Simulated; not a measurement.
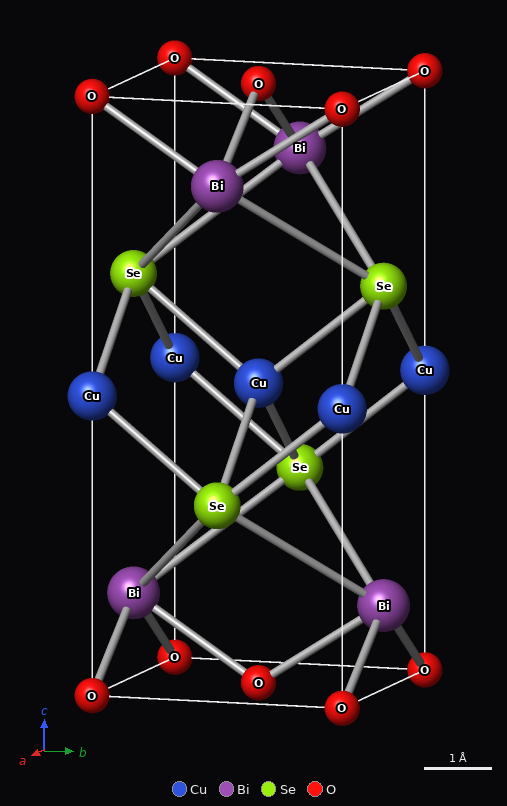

An orthographic ball-and-stick view of the structure, slightly off an axis. Lines trace the edges of the conventional unit cell. Cell: a = 3.95 Å, b = 3.95 Å, c = 9.11 Å, α = 90.00°, β = 90.00°, γ = 90.00°.

It goes back to a structure listed in the Materials Project. Earlier steps of the study may have refined or changed the cell and positions. The program was used for an electronic-structure calculation on it.

Question: Describe the crystal.

Answer: It has the composition CuBiSeO. The symmetry is that of P4/nmm (No. 129), on a primitive tetragonal lattice. With Z = 2, the cell contains 2 Cu, 2 Bi, 2 Se, 2 O. Cu bonds to four Se in a distorted tetrahedral arrangement at about 2.5 Å. Each Bi has four Se and four O (about 3.3 Å to Se, 2.3 Å to O). Se is linked to four Cu and four Bi (about 2.5 Å to Cu, 3.3 Å to Bi). O bonds to four Bi in a tetrahedral arrangement at about 2.3 Å. Some metal-metal contacts may not be counted. The bonds build a three-dimensional framework.

The calculation used DFT LDA, scalar-relativistic, plane waves, PAW, with wavefunction cutoff 420 eV, a 10×10×4 sampling of the Brillouin zone, Gaussian smearing of 0.01 eV, no spin polarisation.

Question: What does the calculation say: metal or gapped?

Answer: A semiconductor at this level, with a gap of 0.12 eV, indirect.

Question: State the Bader charges by element.

Answer: Cu +0.28 e; Bi +1.61 e; Se -0.74 e; O -1.15 e.

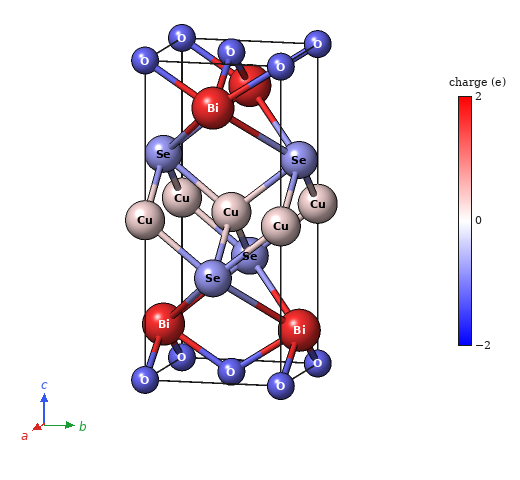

The atoms coloured by those charges. The run's cell of 8 atoms is drawn.

Question: Is this an equilibrium geometry for the method given?

Answer: No. The largest force is 0.47 eV/Å, on Bi. The pressure is -7.6 GPa, so the cell would contract.

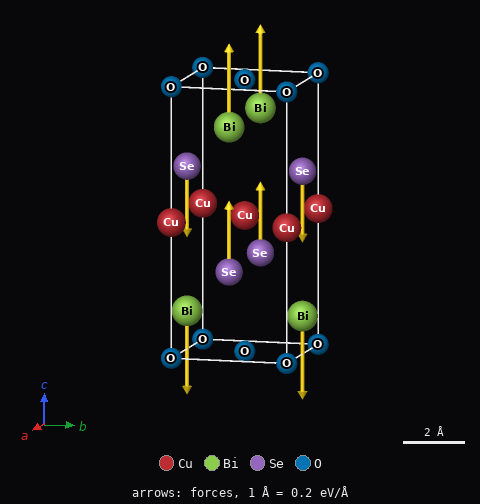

The forces as arrows. The run's cell of 8 atoms is drawn.

Timing: the LDA single point behind this (8 atoms in its input) took 40 s on 2 threads of AMD EPYC 9B45 (Zen 5), with a peak memory of 1.2 GiB. Launch command: `dft run input.yaml --threads 2 --pin off --max-ram 5120MiB --backend cpu --events-out ev --progress --plain --runs-dir out`. The host was shared, and the program was a development build.
